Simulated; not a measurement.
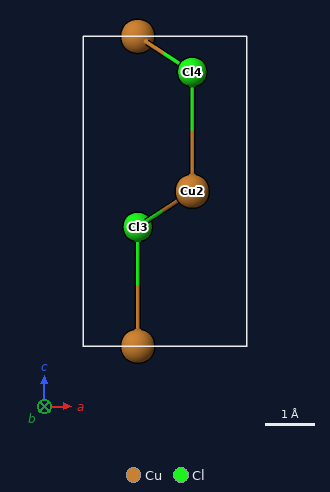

The structure (ball-and-stick view of the cell of the calculation, along the b axis; atoms are numbered from 1 in the order of the input). Near neighbours in the crystal (not all of them lie inside the picture): Cu has 4 Cl at 2.38 to 2.47 Å; Cl has 4 Cu at 2.38 to 2.47 Å.

## CuCl: a changed input and its effect

System: CuCl (P6₃mc, 4 atoms in the cell).
Method of the first run: DFT, PBE+U, PAW, plane waves, scalar-relativistic, Ueff = 4.9 eV on Cu d, spin-polarised.

The structure derives from an entry of the Crystallography Open Database. Text and figures count atoms from 1; the logs count them from 0 in places.

Input file, the first run:
```yaml
crystal:
  lattice:
    - [3.91000029, 0.0, 0.0]
    - [-1.95500015, 3.38615958, 0.0]
    - [0.0, 0.0, 6.42]
  atoms:
    - { symbol: Cu, position: [0.33333333, 0.66666667, 0.0], spin: 1.0 }
    - { symbol: Cu, position: [0.66666667, 0.33333333, 0.5], spin: 1.0 }
    - { symbol: Cl, position: [0.33333333, 0.66666667, 0.385] }
    - { symbol: Cl, position: [0.66666667, 0.33333333, 0.885] }
magnetization:
  spin_polarized: true
  initial_magnetization: 2
  spin_locking: { lock_magnetization: hard }
hamiltonian:
  xc: pbe
  pseudopotentials: { kind: paw }
  hubbard: { sites: [{ species: Cu, l: d, u_eff: 4.9 }] }
basis:
  ecutwfc: 420
kpoints:
  mp_grid: { grid: [6, 6, 3] }
scf:
  occupations: { method: fermi_dirac, width: 0.05 }
  lower_state_search: "off"
  max_iter: 150
output:
  forces: true
  stress: true
```

Hardware: 2 threads of an Arm (aarch64) CPU, shared host.

Output, shortened to warnings, some set-up lines, iterations and results (the first run):
```
Warning: output.stress: scf.convergence.dr2_threshold = 1e-7 eV (the SCF's general default) is looser than the 4e-10 eV advised for a printed stress (1e-10 eV for each atom of the cell: 4). What an SCF threshold leaves in a stress goes as its square root, and in the free energy as the threshold itself, and one threshold admits the most on a small cell: of the crystals measured, under no hybrid …
Basis set: ecut = 420 eV, 1689 PW (Γ), exchange–correlation on 54×54×90 points (8 copies of the dense FFT grid, shifted against one another)
Symmetry: 12 space group operations
k-points: 14 of 108 (time reversal used)
Initial density: superposition of atomic densities (chi_scale 0.1, normalization cell, long waves kept (reshape's long-wave potential 0.00 eV rms))
[...]
SCF iter   1: F=—  HF=-15406.831585 eV  |F-HF|=—  |Δ(HF+E_count)|=         —  Δρ=9.87e-2 (↑2.82e-2 ↓9.87e-2)  dr2=5.86e0  dr2_m=2.91e0  M=2.000 μB ∫|m|=2.000 μB  β_m=0.30  …
SCF iter   2: F=—  HF=-15405.974472 eV  |F-HF|=—  |Δ(HF+E_count)|=   8.57e-1  Δρ=4.19e-2 (↑3.56e-2 ↓4.19e-2)  dr2=9.53e-1  dr2_m=1.03e0  M=2.000 μB ∫|m|=2.000 μB  β_m=0.42  …
SCF iter   3: F=—  HF=-15405.936278 eV  |F-HF|=—  |Δ(HF+E_count)|=   3.82e-2  Δρ=2.48e-2 (↑1.23e-2 ↓2.48e-2)  dr2=3.38e-1  dr2_m=2.45e-1  M=2.000 μB ∫|m|=2.000 μB  β_m=0.45  …
SCF iter   4: F=—  HF=-15405.960731 eV  |F-HF|=—  |Δ(HF+E_count)|=   2.45e-2  Δρ=6.73e-3 (↑6.73e-3 ↓6.18e-3)  dr2=6.78e-2  dr2_m=1.15e-3  M=2.000 μB ∫|m|=2.000 μB  β_m=0.73  …
SCF iter   5: F=—  HF=-15405.975617 eV  |F-HF|=—  |Δ(HF+E_count)|=   1.49e-2  Δρ=2.85e-3 (↑2.07e-3 ↓2.85e-3)  dr2=1.13e-2  dr2_m=2.69e-4  M=2.000 μB ∫|m|=2.000 μB  β_m=0.73  …
SCF iter   6: F=—  HF=-15405.977460 eV  |F-HF|=—  |Δ(HF+E_count)|=   1.84e-3  Δρ=9.30e-4 (↑5.81e-4 ↓9.30e-4)  dr2=1.18e-3  dr2_m=5.58e-5  M=2.000 μB ∫|m|=2.000 μB  β_m=0.86  …
SCF iter   7: F=—  HF=-15405.977968 eV  |F-HF|=—  |Δ(HF+E_count)|=   5.09e-4  Δρ=1.60e-4 (↑1.32e-4 ↓1.60e-4)  dr2=3.39e-5  dr2_m=9.22e-6  M=2.000 μB ∫|m|=2.000 μB  β_m=0.93  …
SCF iter   8: F=—  HF=-15405.978028 eV  |F-HF|=—  |Δ(HF+E_count)|=   5.93e-5  Δρ=1.17e-4 (↑3.45e-5 ↓1.17e-4)  dr2=1.75e-5  dr2_m=1.62e-6  M=2.000 μB ∫|m|=2.000 μB  β_m=0.97  …
SCF iter   9: F=—  HF=-15405.978030 eV  |F-HF|=—  |Δ(HF+E_count)|=   2.04e-6  Δρ=1.32e-5 (↑1.32e-5 ↓1.12e-5)  dr2=7.72e-7  dr2_m=1.68e-8  M=2.000 μB ∫|m|=2.000 μB  β_m=0.98  …
SCF iter  10: F=—  HF=-15405.978030 eV  |F-HF|=—  |Δ(HF+E_count)|=   4.89e-7  Δρ=5.84e-6 (↑4.15e-6 ↓5.84e-6)  dr2=1.33e-7  dr2_m=4.50e-9  M=2.000 μB ∫|m|=2.000 μB  β_m=0.99  …
SCF iter  11: F=-15405.978030 eV  HF=-15405.978030 eV  |F-HF|=8.28e-9  |Δ(HF+E_count)|=   6.65e-8  Δρ=2.22e-6 (↑1.70e-6 ↓2.22e-6)  dr2=1.50e-8  dr2_m=3.20e-10  M=2.000 μB …
SCF 1 converged in 11 iterations: F = -15405.978030 eV  dr2 = 1.50e-8
SCF converged after 11 iterations
Stability checked in part: among states of this total moment the steps that led to this state did not find it unstable. No probe was made; neither looks for a lower state of another moment (fixed_total_moment; see scf.lower_state_search)
Magnetization: 2.0000 μB (27.0000 up, 25.0000 down)
Absolute magnetization: 2.0000 μB (∫|ρ↑−ρ↓|, with the PAW one-centre terms)
Spin contamination: 0.0005 ħ² per cell (⟨S²⟩ above its minimum at these occupations)
Per-site moments (μB) at R_I (Å): [(0.38018890027340096, 0.9797305709441525), (0.38018890027340113, 0.9797305709441525), (0.2689232515993084, 0.9797305709441525), (0.26892325159930813, 0.9797305709441525)]
Free energy (F): -15405.978030 eV
Harris-Foulkes:  -15405.978030 eV  (|F-HF|=8.28e-9)
Internal energy: -15405.943712 eV  (E = F + TS)
E sigma→0 (E₀):  -15405.960871 eV
Entropy (-TS):   -0.034318 eV (-8.580 meV/atom)
Fermi energy:    6.854187 (↑ 9.559156, ↓ 4.149218) eV
--- Per-component energies (eV) ---
  E_band       = -1147.885789
  E_kinetic    = 919.491027
  E_local      = -11920.069306  (includes V_loc(G=0)·N_el)
  E_nonlocal   = 857.352059
  E_hartree    = 5217.604679
  E_xc         = -387.669761
  E_vxc        = -467.538579  (∫ρ·V_xc dr)
  E_hubbard    = 1.319567  (on-site DFT+U / exact-exchange correction)
  E_vhub       = -44.909706  (the Hubbard potential's part of the band-sum identity)
  E_paw        = -4660.417796  (= ΣΔE_a)
  E_vpaw       = -927.423295  (= ΣTr[D̂ρ^β])
  E_aug_tail   = 0.000803  (compensation charges beyond the density's cutoff)
  E_ewald      = -5433.554985
  E_smearing   = -0.034318  (= −TS)
  E_closure    = -0.000000  (closes the sum)
  Σ components = -15405.978030   (vs F -15405.978030, Δ=0.00e0)
--- Forces (eV/Å), atoms counted from 1 ---
  atom   1  Cu    -0.00000000     0.00000000     0.13393738
  atom   2  Cu    -0.00000000    -0.00000000     0.13393738
  atom   3  Cl     0.00000000     0.00000000    -0.13393313
  atom   4  Cl    -0.00000000    -0.00000000    -0.13393313
  max |Σ_I F_I| component: 8.48e-6 eV/Å
--- Stress (GPa, compression-positive) ---
        3.175850      -0.000000       0.000000
       -0.000000       3.175850       0.000000
        0.000000       0.000000       3.828411
  P = ⅓ Tr σ = 3.3934 GPa (33.934 kbar)
Occupation matrices written to [file]
```

The input of the second run differs as follows (lines with − go, lines with + come):
```diff
-  initial_magnetization: 2
-  spin_locking: { lock_magnetization: hard }
-  max_iter: 150
```

Predict how the results change.

The total moment is fixed by the input in the first run, so the state need not be the lowest. With the same functional and potentials, the second run lies 1129.6 meV per atom lower. The net moment of the cell goes from 2.00 to 0.00 μB. The pressure goes from 3.39 to −1.10 GPa. The largest force goes from 0.134 to 0.102 eV/Å. The SCF takes 15 iterations against 11.

Output, shortened to warnings, some set-up lines, iterations and results (the second run):
```
WARN: the starting moments were not kept: the SCF closed with an absolute magnetisation of 5.8e-6 μB, where they sum to 2 μB in size (2 sites). That is at most 0.1 of that sum. Measured as dr2_m measures the in/out step, that magnetisation stands 4.8e-12 eV from none, at or under the dr2_threshold of 1.0e-7 eV: it is no larger than a step whose dr2_m would equal this threshold. The system may …
Basis set: ecut = 420 eV, 1689 PW (Γ), exchange–correlation on 54×54×90 points (8 copies of the dense FFT grid, shifted against one another)
Symmetry: 12 space group operations
k-points: 14 of 108 (time reversal used)
Initial density: superposition of atomic densities (chi_scale 0.1, normalization cell, long waves kept (reshape's long-wave potential 0.00 eV rms))
[...]
SCF iter   1: F=—  HF=-15411.801057 eV  |F-HF|=—  |Δ(HF+E_count)|=         —  Δρ=1.17e-1 (↑3.42e-2 ↓1.17e-1)  dr2=6.53e0  dr2_m=4.08e0  M=0.000 μB ∫|m|=0.174 μB  β_m=0.30  …
SCF iter   2: F=—  HF=-15410.527927 eV  |F-HF|=—  |Δ(HF+E_count)|=    1.27e0  Δρ=6.07e-2 (↑4.35e-2 ↓6.07e-2)  dr2=1.01e0  dr2_m=2.01e0  M=0.000 μB ∫|m|=0.166 μB  β_m=0.30  …
SCF iter   3: F=—  HF=-15410.358953 eV  |F-HF|=—  |Δ(HF+E_count)|=   1.69e-1  Δρ=3.79e-2 (↑3.61e-2 ↓3.79e-2)  dr2=1.85e-1  dr2_m=1.03e0  M=0.000 μB ∫|m|=0.134 μB  β_m=0.30  …
SCF iter   4: F=—  HF=-15410.382557 eV  |F-HF|=—  |Δ(HF+E_count)|=   2.36e-2  Δρ=2.88e-2 (↑2.88e-2 ↓2.39e-2)  dr2=2.56e-2  dr2_m=5.36e-1  M=0.000 μB ∫|m|=0.105 μB  β_m=0.30  …
SCF iter   5: F=—  HF=-15410.454821 eV  |F-HF|=—  |Δ(HF+E_count)|=   7.23e-2  Δρ=2.08e-2 (↑2.08e-2 ↓1.72e-2)  dr2=9.87e-3  dr2_m=2.80e-1  M=0.000 μB ∫|m|=0.081 μB  β_m=0.30  …
[... 6 lines ...]
SCF iter  12: F=—  HF=-15410.496365 eV  |F-HF|=—  |Δ(HF+E_count)|=   1.10e-5  Δρ=3.07e-5 (↑3.07e-5 ↓2.31e-5)  dr2=1.50e-6  dr2_m=2.49e-8  M=-0.000 μB ∫|m|=0.000 μB  β_m=0.92  …
SCF iter  13: F=-15410.496366 eV  HF=-15410.496366 eV  |F-HF|=1.30e-7  |Δ(HF+E_count)|=   5.63e-7  Δρ=4.99e-6 (↑4.99e-6 ↓4.96e-6)  dr2=9.27e-8  dr2_m=2.66e-10  M=-0.000 μB …
SCF iter  14: F=-15410.496366 eV  HF=-15410.496366 eV  |F-HF|=1.61e-8  |Δ(HF+E_count)|=   1.46e-7  Δρ=1.26e-6 (↑1.17e-6 ↓1.26e-6)  dr2=9.47e-9  dr2_m=2.89e-11  M=-0.000 μB …
SCF iter  15: F=-15410.496366 eV  HF=-15410.496366 eV  |F-HF|=5.95e-10  |Δ(HF+E_count)|=   2.10e-8  Δρ=7.74e-7 (↑4.03e-7 ↓7.74e-7)  dr2=7.51e-10  dr2_m=3.47e-11  M=0.000 μB …
SCF 1 converged in 15 iterations: F = -15410.496366 eV  dr2 = 7.51e-10
SCF converged after 15 iterations
an eigenvalue changed by more than its tolerance at an iteration that met the thresholds in force, so the SCF went on 1 time: the last check found none over its tolerance
Magnetization: 0.0000 μB (26.0000 up, 26.0000 down)
Absolute magnetization: 0.0000 μB (∫|ρ↑−ρ↓|, with the PAW one-centre terms)
Spin contamination: 0.0000 ħ² per cell (⟨S²⟩ above its minimum at these occupations)
Per-site moments (μB) at R_I (Å): [(-2.3106391335486364e-7, 0.9797305709441525), (-2.310639135489012e-7, 0.9797305709441525), (-7.533306239505922e-7, 0.9797305709441525), (-7.533306236798196e-7, 0.9797305709441525)]
Free energy (F): -15410.496366 eV
Harris-Foulkes:  -15410.496366 eV  (|F-HF|=5.95e-10)
Internal energy: -15410.496366 eV  (E = F + TS)
E sigma→0 (E₀):  -15410.496366 eV
Fermi energy:    6.100499 eV
--- Per-component energies (eV) ---
  E_band       = -1110.230582
  E_kinetic    = 923.537525
  E_local      = -11993.061124  (includes V_loc(G=0)·N_el)
  E_nonlocal   = 881.242165
  E_hartree    = 5280.608344
  E_xc         = -386.414730
  E_vxc        = -465.904916  (∫ρ·V_xc dr)
  E_hubbard    = 0.251439  (on-site DFT+U / exact-exchange correction)
  E_vhub       = -48.244310  (the Hubbard potential's part of the band-sum identity)
  E_paw        = -4683.105802  (= ΣΔE_a)
  E_vpaw       = -969.019769  (= ΣTr[D̂ρ^β])
  E_aug_tail   = 0.000801  (compensation charges beyond the density's cutoff)
  E_ewald      = -5433.554985
  E_smearing   = -0.000000  (= −TS)
  E_closure    = 0.000000  (closes the sum)
  Σ components = -15410.496366   (vs F -15410.496366, Δ=0.00e0)
--- Forces (eV/Å), atoms counted from 1 ---
  atom   1  Cu     0.00000000    -0.00000000     0.10159324
  atom   2  Cu     0.00000000     0.00000000     0.10159324
  atom   3  Cl     0.00000000    -0.00000000    -0.10159443
  atom   4  Cl     0.00000000     0.00000000    -0.10159443
  max |Σ_I F_I| component: 2.38e-6 eV/Å
--- Stress (GPa, compression-positive) ---
       -0.788314      -0.000000       0.000000
        0.000000      -0.788314       0.000000
       -0.000000       0.000000      -1.711753
  P = ⅓ Tr σ = -1.0961 GPa (-10.961 kbar)
Occupation matrices written to [file]
```

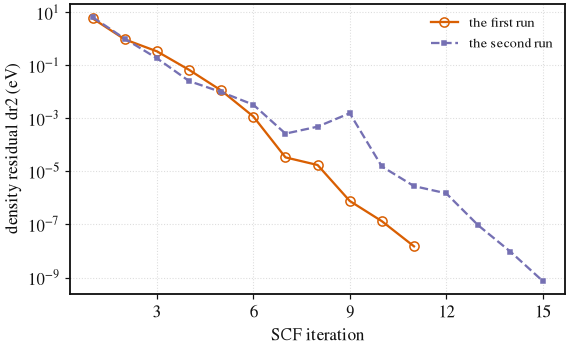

Convergence of the two runs: density residual dr2 against the SCF iteration. The first run takes 11 iterations in all, and the second run takes 15.

The two runs side by side:

```tsv
quantity	the first run	the second run
outcome	converged	converged
free energy per atom (eV)	−3851.4945	−3852.6241
energy per atom, smearing taken to zero (eV)	−3851.4902	−3852.6241
net moment of the cell (μB)	2.00	0.00
absolute moment of the cell (μB)	2.00	0.00
pressure (GPa)	3.39	−1.10
largest force (eV/Å)	0.134	0.102
SCF iterations	11	15
irreducible k-points	14	14
plane waves at Γ	1689	1689
wall time (shared host)	3.9 s	5.7 s
```

For the first run: Warnings: the SCF threshold is looser than advised for the printed stress. For the second run: Warnings: starting moments were lost or changed.
